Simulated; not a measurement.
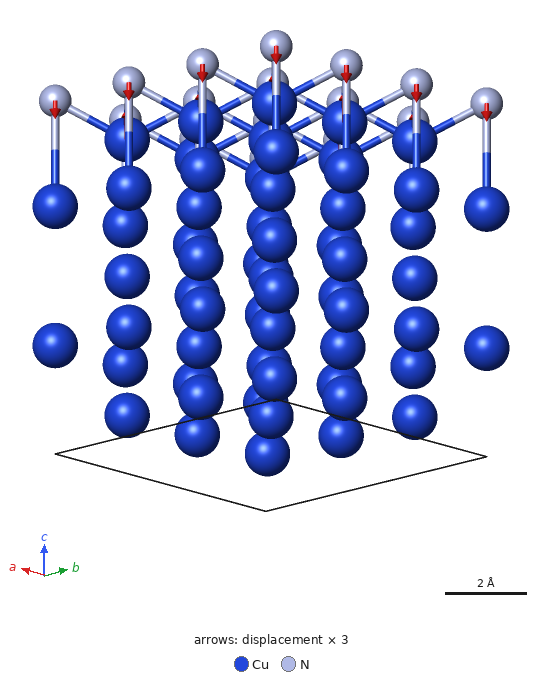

This is a constrained relaxation of a slab of composition Cu$_{5}$N (cut from the Fm-3m phase). The starting structure is drawn; red arrows show the displacements, 3 times their true length.

The picture is a ball-and-stick view of the 3 × 3 repeat of the cell, outlined in the plane, without the vacuum, seen from a free direction.

Case: N put over a Cu atom of a lower plane. The slab is the (1 0 0) face of Cu with N on it. 2 atoms are held fixed.

Level of theory: DFT PBEsol, scalar-relativistic, plane waves, PAW.

Input
```yaml
crystal:
  lattice:
    - [2.5196845177, 0.0, 0.0]
    - [0.0, 2.5196845177, 0.0]
    - [0.0, 0.0, 26.1267440356]
  atoms:
    - { symbol: Cu, position: [0.5, 0.5, 0.325337133] }
    - { symbol: Cu, position: [0.0, 0.0, 0.3935310881] }
    - { symbol: Cu, position: [0.5, 0.5, 0.461759551] }
    - { symbol: Cu, position: [0.0, 0.0, 0.530140543] }
    - { symbol: Cu, position: [0.5, 0.5, 0.5961312257] }
    - { symbol: "N", position: [0.0, 0.0, 0.6336406834] }
basis:
  ecutwfc: 420
kpoints:
  mp_grid: { grid: [11, 11, 1] }
hamiltonian:
  xc: pbesol
scf:
  occupations: { method: gaussian, width: 0.1 }
output:
  forces: true
  eigenvalues: true
  write_density: true
  write_potential: true
  elf: true
  volumetric_format: npy
relax:
  adjacent_minimum: "off"
  f_tol: 0.03
  max_steps: 70
  constraints: [{ sites: [0, 1] }]
efield:
  axis: 3
  dipole_correction: true
  ramp_width: 0.04
```

Run as
```bash
dft run input.yaml --threads 1 --pin off --max-ram 2560MiB --backend cpu --events-out ev --progress --plain --runs-dir out
```

Q: Which element moves most?

A: Copper: up to 0.27 Å, against 0.16 Å for nitrogen.

Q: What did the optimiser do to the structure, and how much energy did it gain?

A: After 4 geometry steps the energy has fallen by 0.389 eV per cell of the calculation. Largest force component left free by the constraints: 2.1 eV/Å at the start, 0.0095 eV/Å at the end. The atom that moves furthest is Cu5 (0.27 Å along the normal (+c)). By element the largest moves are Cu 0.27 Å, N 0.16 Å. The lattice vectors keep their values. Some distances before and after: Cu4–Cu5 2.479 → 2.676 Å, Cu5–N6 2.033 → 1.864 Å, Cu4–N6 2.704 → 2.546 Å, Cu2–Cu3 2.520 → 2.531 Å. Bond angles that change, for instance: N6–Cu5–N6 122.4° → 145.7°, Cu5–N6–Cu5 122.4° → 145.7°, Cu5–N6–Cu5 76.6° → 85.0°. The run took 97 s on 1 thread of Intel(R) Xeon(R) 6975P-C (Granite Rapids) (shared host), peak memory 0.53 GiB.

Limits of the set-up: the periodic images lie only 2.5 Å apart, so the values are limited by the cell's size.
